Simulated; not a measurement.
## Te (Pmma): the states at the Fermi level

Input

```yaml
crystal:
  lattice:
    - [9.21401589, 0.0, 0.0]
    - [0.0, 3.15220164, 0.0]
    - [0.0, 0.0, 4.4566412]
  atoms:
    - { symbol: Te, position: [0.75, 0.5, 0.5206231] }
    - { symbol: Te, position: [0.25, 0.5, 0.4793769] }
    - { symbol: Te, position: [0.0, 0.5, 0.0] }
    - { symbol: Te, position: [0.5, 0.5, 0.0] }
basis:
  ecutwfc: 420
kpoints:
  mp_grid: { grid: [6, 12, 10] }
hamiltonian:
  xc: pbe
  pseudopotentials: { kind: paw_fr }
scf:
  occupations: { method: gaussian, width: 0.05 }
output:
  forces: true
  eigenvalues: true
  eigenstates:
    nscf_kmesh: { grid: [6, 18, 12] }
    top_band: c12
    de_dk: true
    localisation: false
  stress: true
checkpoint:
  write: ck
  compress: false
  write_wavefunctions: false
  write_every: 100000
magnetization:
  noncollinear: true
  spin_orbit: true
```

Launched as:

```sh
dft run input.yaml --threads 1 --pin off --max-ram 3072MiB --backend cpu --events-out ev --progress --plain --runs-dir out
```

These are results of DFT PBE, spin-orbit coupling, plane waves, PAW; levels and slopes on a k mesh at the converged density, not measurements. Non-magnetic. With an inversion centre and no moment every band is doubly degenerate; a pair is shown and named once. k mesh for the levels: 6×18×12. Unrelaxed database geometry. The cell comes from a database of computed structures, not from a measurement.

### 1. The sheets

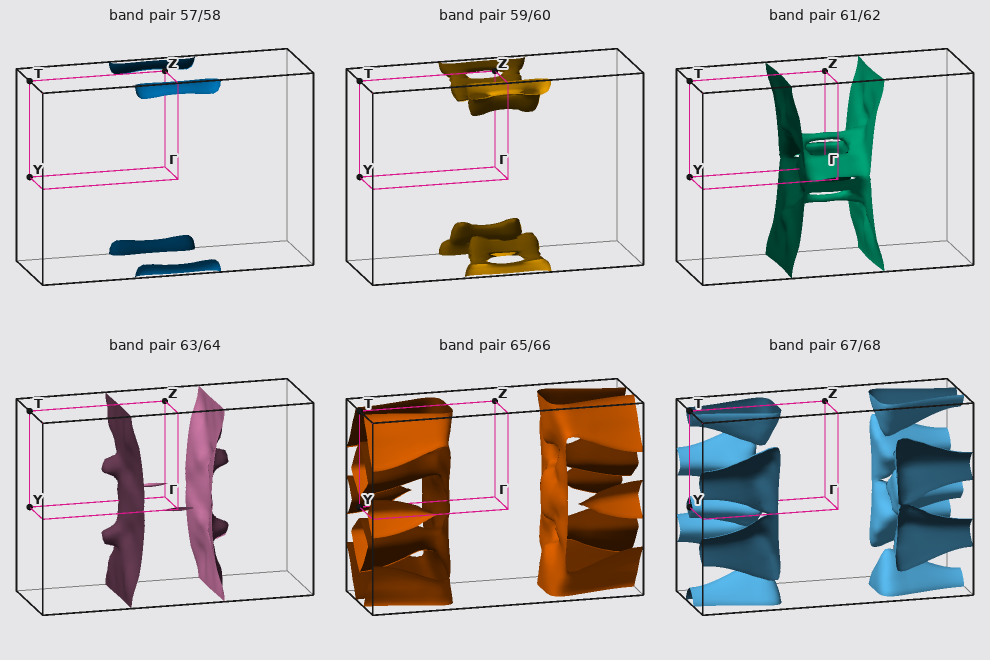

Fermi surface of this crystal. Each panel holds one band. The brighter face of a sheet looks towards empty states.

Q: What does each sheet look like, and where are the electron and hole pockets?

A: Six doubly degenerate bands cross the Fermi level; this is a three-dimensional metal.

Band pair 57/58: one hole pocket centred at U, no more than about three mesh steps wide (0.47 % of the zone).
Band pair 59/60: one hole pocket centred at U (1.6 % of the zone).
Band pair 61/62: an open sheet between a filled part that runs through the repeated zones in all directions and an empty one that does so in two.
Band pair 63/64: open, warped sheets that part slabs of filled states from slabs of empty ones and specks under 0.04 % of the zone, which the mesh doesn't resolve and which may come from the interpolation.
Band pair 65/66: one hole pocket centred at S (1.2 % of the zone) and an open sheet between a empty part that runs through the repeated zones in all directions and a filled one that does so in two.
Band pair 67/68: one electron pocket in a ring or shell around S (7.1 % of the zone), one electron pocket centred at T (5.3 % of the zone) and one electron pocket centred at Y (2.5 % of the zone).
A pocket cut by a face of the zone is counted once with the part on the opposite face.
The shape of the surface of band pair 65/66 changes its kind within 0.04 eV of this level, so small parts may appear, vanish, join or separate.

Q: How large are the density of states and the plasma frequency?

A: The density of states at the Fermi level is 2.4 states/eV per primitive cell. The intraband plasma frequencies along the cartesian axes x, y and z of the cell as given are 6.4, 8.5 and 6.2 eV.

### 2. Speeds

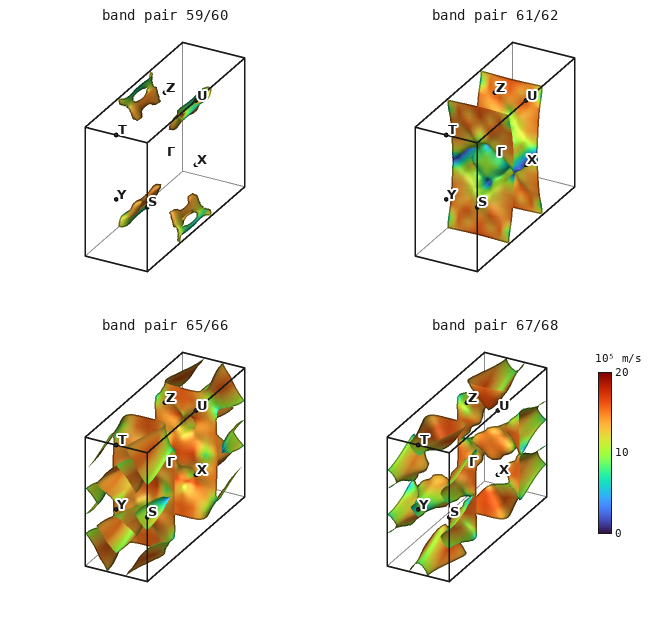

Fermi surface of this crystal (the four sheets of greatest area among six bands), coloured by the Fermi speed.

Q: How fast are the electrons on each sheet?

A: Band pair 59/60: 8.2 to 15 × 10⁵ m/s over most of the sheet, 12 × 10⁵ m/s on average over states. Band pair 61/62: 4.8 to 16 × 10⁵ m/s over most of the sheet, 10 × 10⁵ m/s on average over states. Band pair 65/66: 9.1 to 16 × 10⁵ m/s over most of the sheet, 13 × 10⁵ m/s on average over states. Band pair 67/68: 8.8 to 16 × 10⁵ m/s over most of the sheet, 12 × 10⁵ m/s on average over states.

### 3. Cuts and bands

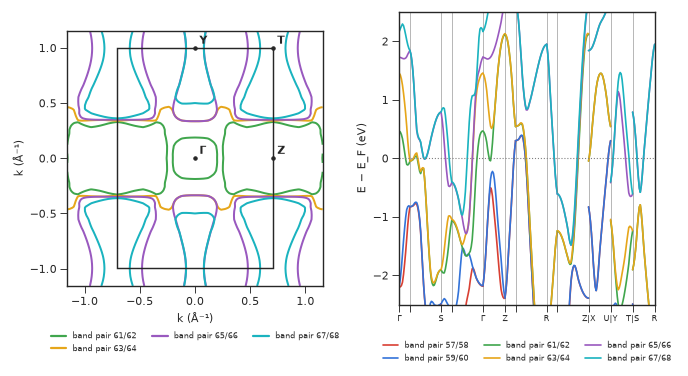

This crystal: cut through the Fermi surface in the plane through Γ, Z and Y, and the bands that cross the Fermi level.

Q: For each band, read its level at the labelled points (eV from the Fermi level).

A:
```json
{"band": "band pair 57/58", "Γ": "−2.19", "X": "−0.83", "Z": "−2.39", "U": "+0.30", "Y": "below", "S": "−2.49"}
{"band": "band pair 59/60", "Γ": "−2.18", "X": "−0.83", "Z": "−2.39", "U": "+0.30", "Y": "below", "S": "−2.49"}
{"band": "band pair 61/62", "Γ": "+0.46", "X": "−0.05", "Z": "+2.11", "U": "+0.54", "Y": "−1.07", "S": "−1.91"}
{"band": "band pair 63/64", "Γ": "+1.45", "X": "−0.05", "Z": "+2.13", "U": "+0.54", "Y": "−1.04", "S": "−1.91"}
{"band": "band pair 65/66", "Γ": "+1.73", "X": "+1.84", "Z": "above", "U": "above", "Y": "−0.42", "S": "+0.79"}
{"band": "band pair 67/68", "Γ": "+2.17", "X": "+1.84", "Z": "above", "U": "above", "Y": "−0.40", "S": "+0.79"}
```

Negative values are filled states; "above" and "below" lie outside the plotted window.

The mesh is coarse (steps of 0.12 Å⁻¹). Necks and pockets thinner than about two mesh steps aren't resolved, so separate pockets may in truth be joined.

Cost: 40 min on 1 thread of Arm Neoverse N1, on a shared host, peak memory 2.3 GiB.
